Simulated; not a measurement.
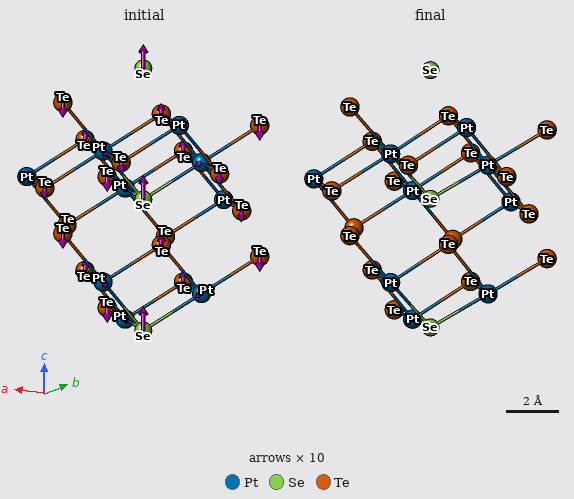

The structure of solid Te7Pt4Se (set up in P3m1) before (left) and after (right) a relaxation, at one scale. The purple arrows give the displacements (the part carried along by the change of the cell is left out), 10 times their true length.

Style: ball-and-stick. Shown: the atoms within 5.8 Å of the atom that moves most (axes of the cell of the calculation, reduced to other axes), from a free direction. Lengths and directions refer to the drawn axes.

Case: 7 of 8 Se sites taken by Te, cell and atoms relaxed.

Computed with DFT PBE, scalar-relativistic, plane waves, PAW.

Input file:
```yaml
crystal:
  lattice:
    - [0.0, 0.0, -5.5217691663]
    - [-4.0474475601, 7.010384815, 0.0]
    - [8.0948951201, 1.0e-10, 0.0]
  atoms:
    - { symbol: Pt, position: [0.0, 0.0, 0.0] }
    - { symbol: Pt, position: [0.0, 0.5, 0.0] }
    - { symbol: Pt, position: [0.0, 0.0, 0.5] }
    - { symbol: Pt, position: [0.0, 0.5, 0.5] }
    - { symbol: Se, position: [0.2465632594, 0.1666666667, 0.3333333333] }
    - { symbol: Te, position: [0.2465632594, 0.6666666667, 0.3333333333] }
    - { symbol: Te, position: [0.2465632594, 0.1666666667, 0.8333333333] }
    - { symbol: Te, position: [0.2465632594, 0.6666666667, 0.8333333333] }
    - { symbol: Te, position: [0.7534367406, 0.3333333333, 0.1666666667] }
    - { symbol: Te, position: [0.7534367406, 0.8333333333, 0.1666666667] }
    - { symbol: Te, position: [0.7534367406, 0.3333333333, 0.6666666667] }
    - { symbol: Te, position: [0.7534367406, 0.8333333333, 0.6666666667] }
basis:
  ecutwfc: 420
kpoints:
  mp_grid: { grid: [6, 6, 6] }
hamiltonian:
  xc: pbe
scf:
  occupations: { method: gaussian, width: 0.1 }
output:
  forces: true
  stress: true
  eigenvalues: true
relax:
  adjacent_minimum: "off"
  f_tol: 0.015
  max_steps: 60
  cell: { stress_tol: 0.15 }
```

Launched with:
```bash
dft run input.yaml --threads 2 --pin off --max-ram 5120MiB --backend cpu --events-out ev --progress --plain --runs-dir out
```

Question: Describe what moved and what it gained.

Answer: The run was cut off at its time limit before it had confirmed the relaxation, so the last structure need not be the relaxed one. The largest move relative to the cell is that of Se5, 0.10 Å along +c. By element the largest moves are Se 0.10 Å, Te 0.07 Å, Pt 0.03 Å. The drawn cell changes as follows: a = b 8.095 → 8.108 Å (+0.2 %), c 5.522 → 5.420 Å (−1.8 %); the volume changes by −1.5 %. Some distances before and after: Pt1–Se5 2.704 → 2.614 Å, Pt1–Te7 2.704 → 2.726 Å, Pt2–Te10 2.704 → 2.723 Å, Pt1–Te10 2.704 → 2.714 Å. Among the angles between lasting bonds that change: Pt1–Se5–Pt3 96.9° → 100.1°, Pt1–Te12–Pt3 96.9° → 99.1°. The space group stays P3m1 (No. 156). The energy falls by 8.3 meV per atom in 2 geometry steps. Largest force component: 0.71 eV/Å at the start, 0.091 eV/Å at the end. The pressure goes from −0.24 to −0.09 GPa.

Timing: the PBE cell relaxation behind this (12 atoms in its input) was stopped at its time limit after 4.9 min of wall time on 2 threads of AMD EPYC 7R43 (Zen 3), with a peak memory of 1.4 GiB. The host was shared, and the program was a development build.
